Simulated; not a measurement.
System: TaN.

```xyz
2
Lattice="2.9380 0.0000 0.0000 -1.4690 2.5444 0.0000 0.0000 0.0000 2.8830" Properties=species:S:1:pos:R:3 pbc="T T T"
Ta    0.0000    0.0000    1.4415
N     1.4690    0.8481    0.0000
```

Space group P-6m2; computed pressure about −4 GPa in this cell.

Computed with Kohn-Sham DFT of a periodic cell, HSE06, built-in PAW.

> What can the converged valence pseudo-density and electron localisation function tell about the bonding?

Ta–N (2.23 Å): ρ is about 0.54 e/Å³ halfway; the ELF peaks at about 0.80 in the valence shell of N, 0.7 Å from its nucleus, and is about 0.20 at the midpoint: no shared electron pair shows on this line.
Ta–Ta (2.88 Å): ρ at the midpoint is about 0.29 e/Å³; the ELF is about 0.25 at the midpoint: no shared electron pair shows on this line.
The ELF has a maximum of about 0.85 in the space between the atoms, on no atom or two-centre bond.

> Does the calculation make it a metal, or give it a gap?

It has no gap at the Fermi level in this calculation; for some compounds with open d or f shells that is a failure of the functional, or of the magnetic order tried, and not a property.

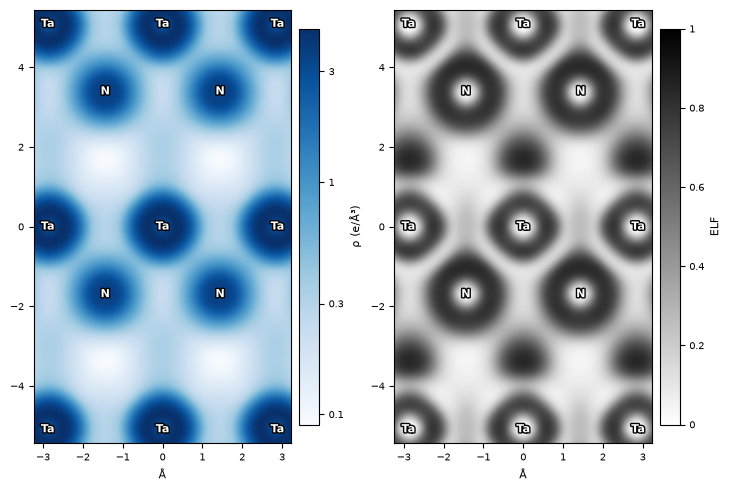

Computed valence pseudo-density and electron localisation function on the (110) plane of the conventional cell, in this order. 

Core electrons are frozen (PAW), and the valence fields are smoothed inside the atomic spheres.

Time and hardware: the HSE06 band structure behind this (2 atoms in its input) took 37 s of wall time on one NVIDIA H100 GPU, with 2 threads of AMD EPYC 7R13 (Zen 3). The host was shared, and the program was a development build.
